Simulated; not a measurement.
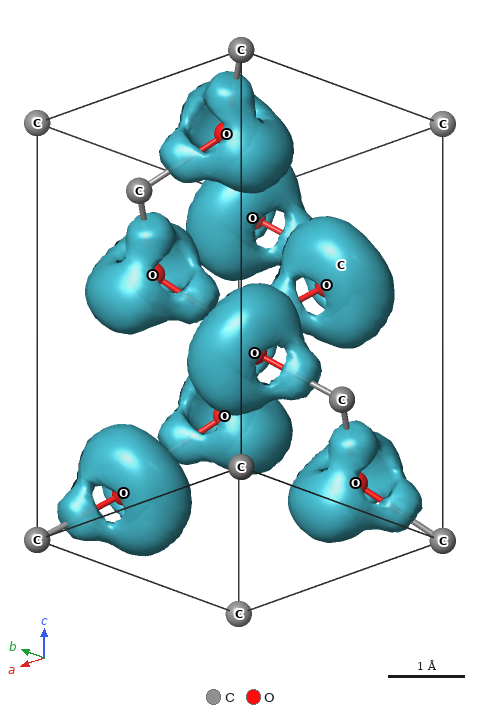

CO2. Isosurface of the electron localisation function at 0.75 (cyan), seen at an oblique angle. Only the valence region is drawn (cores and ρ < 0.01 e/Å³ removed). Sticks mark near contacts.

Space group I-42d; changed on purpose from its base cell (volume × 0.91, shape and atoms relaxed); computed pressure about 15 GPa in this cell.

Theory: DFT PBE, scalar-relativistic, plane waves, PAW.

Core electrons are frozen (PAW), and the valence fields are smoothed inside the atomic spheres.

Identify the bonds, lone pairs and shells in this picture.

At this value the surface marks out eight regions on O in which the atom's valence shell and bonds are merged, counted in one cell of 12 atoms. Any copies at cell faces, edges or corners count once.

Values along some short contacts:
C–O (1.39 Å): the ELF peaks at about 0.85 between the atoms: a polar covalent bond.

Does the calculation make it a metal, or give it a gap?

It is gapped, with a Kohn–Sham gap of 7.8 eV on the k-point mesh (the band edges may lie off the mesh, which would make the gap smaller).

Cost: the PBE fixed-volume relaxation behind this (6 atoms in its input) took 18 s on 2 threads of AMD EPYC 7R43 (Zen 3), with a peak memory of 0.41 GiB. Launch command: `dft run input.yaml --threads 2 --pin off --max-ram 5120MiB --backend cpu --events-out ev --progress --plain --runs-dir out`. The host was shared, and the program was a development build.
